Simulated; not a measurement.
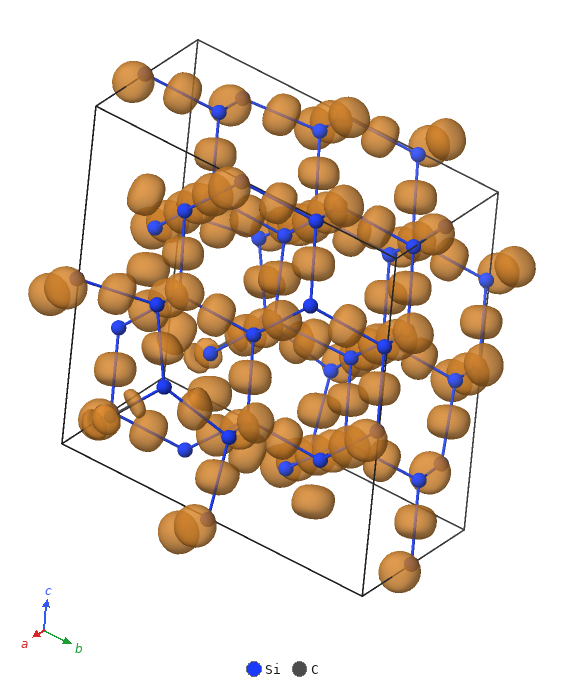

Si32C (cell with a defect). Isosurface of the ELF at 0.85 (orange), seen slightly off an axis. Only the valence region is drawn (cores and ρ < 0.01 e/Å³ removed). Sticks mark near contacts.

The calculation used an electronic-structure code, DFT LDA, scalar-relativistic, plane waves, PAW.

**What do the ELF domains correspond to?**

At this value the surface marks out three regions between bonded C–Si atoms and 62 regions between bonded Si–Si atoms, counted in one cell of 33 atoms. Any copies at cell faces, edges or corners count once.

Values along some short contacts:
Si–C (1.74 Å): the ELF peaks at about 0.90 between the atoms. Si–Si (2.27 Å): the ELF peaks at about 0.95 between the atoms.

Cost: the LDA relaxation behind this (33 atoms in its input) took 9 min on 4 threads of Intel Xeon Platinum 8259CL (Skylake/Cascade Lake), with a peak memory of 2 GiB. The host was shared, and the program was a development build.
